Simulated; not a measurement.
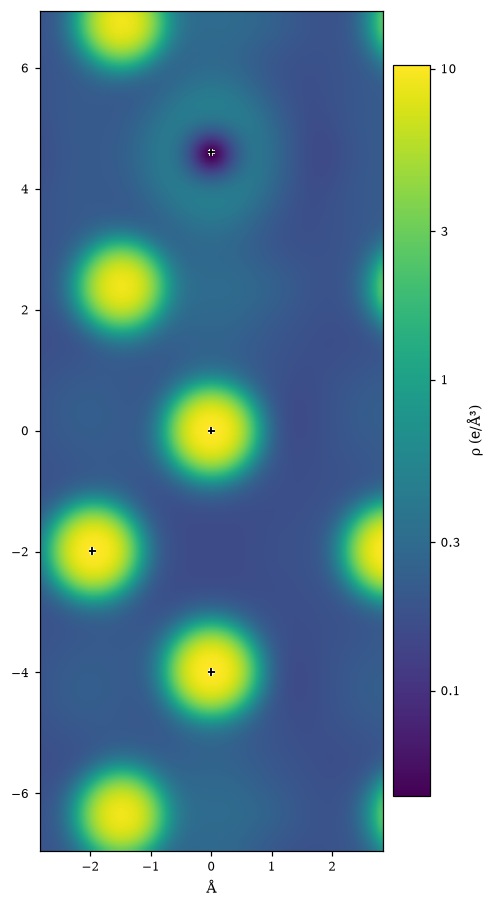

The valence pseudo-density on a plane through atoms (crosses mark nuclei in the plane).

Method: DFT PBEsol, scalar-relativistic, plane waves, PAW.

Candidates:
A. Ta₂Si, a = 6.14 Å, b = 6.14 Å, c = 5.04 Å, α = 90.00°, β = 90.00°, γ = 90.00°. Space group I4/mcm; a cell that goes back to a database of computed crystals (as listed there, or changed since), not necessarily the ambient phase.
B. Ni₃Ge, a = 3.52 Å, b = 3.52 Å, c = 10.57 Å, α = 90.00°, β = 90.00°, γ = 90.00°. Space group Pm-3m; a cell that goes back to a database of computed crystals (as listed there, or changed since), not necessarily the ambient phase; computed without spin polarisation.
C. Ti₅Si, a = 4.98 Å, b = 4.98 Å, c = 13.20 Å, α = 90.00°, β = 90.00°, γ = 120.00°. Space group R32; a cell that goes back to a database of computed crystals (as listed there, or changed since), not necessarily the ambient phase; computed without spin polarisation.

Q: Which system is this?

A: Candidate C: Ti₅Si on the (010) plane of the conventional cell, which holds Ti and Si. Ti–Ti (2.80 Å): ρ is about 0.19 e/Å³ halfway.

Wall time of the runs, where recorded: PBEsol single point (12 atoms), 1.7 min on 2 threads of Intel Xeon at 2.5 GHz (Skylake/Cascade Lake); PBEsol cell relaxation (6 atoms), 2.1 min on one thread of Arm Neoverse V1. This isn't a like-for-like benchmark. The hosts were shared, and the program was a development build.
